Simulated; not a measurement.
System: zincblende AlAs, space group F-43m, 2 atoms in the primitive cell, volume scaled by a factor 1.02; cubic a = 5.698 Å. Run without spin-orbit coupling: PBE, built-in PAW, 8×8×8 k mesh, 420 eV cutoff, Fermi-Dirac smearing of 0.05 eV. Run with it: PBE, built-in PAW, 8×8×8 k mesh, 420 eV cutoff, Fermi-Dirac smearing of 0.05 eV. Neither carries moments.

Without spin-orbit coupling the direct gaps are 1.90 eV at Γ and 3.60 eV at X.

### What does spin-orbit coupling change near the gap?

The threefold valence top at Γ (six states with spin) splits into a fourfold level on top and a twofold one 0.30 eV below it, the split-off level. The vertical gap goes from 1.90 to 1.80 eV at Γ and from 3.60 to 3.54 eV at X. A third of the splitting is 0.10 eV, which accounts for the change at Γ: the fourfold level rises by about that much. The smallest gap over all k points computed narrows from 1.48 eV (valence top at Γ, conduction bottom at X) to 1.38 eV.

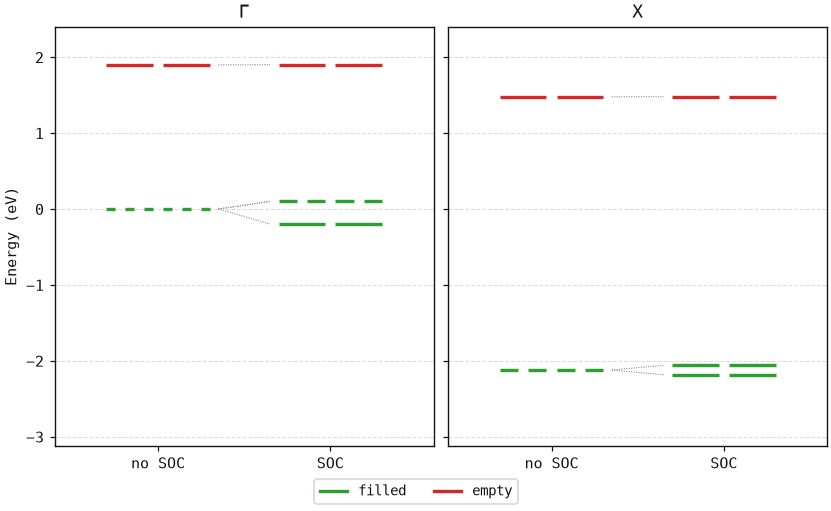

Levels at Γ and X, each bar one state with spin counted. Zero is the valence top without spin-orbit coupling, and the two sets are aligned on the mean of the six top valence states at Γ.

LDA, GGA and most meta-GGA functionals understate gaps.

Wall times with 2 atoms in the input: PBE single point, 1.5 s on one thread of Intel Xeon at 2.3 GHz; PBE single point with spin-orbit coupling, 13 s on 2 threads of Intel Xeon at 2.5 GHz (Skylake/Cascade Lake). This isn't a like-for-like benchmark. The hosts were shared, so the times are rough. The program was a development build.
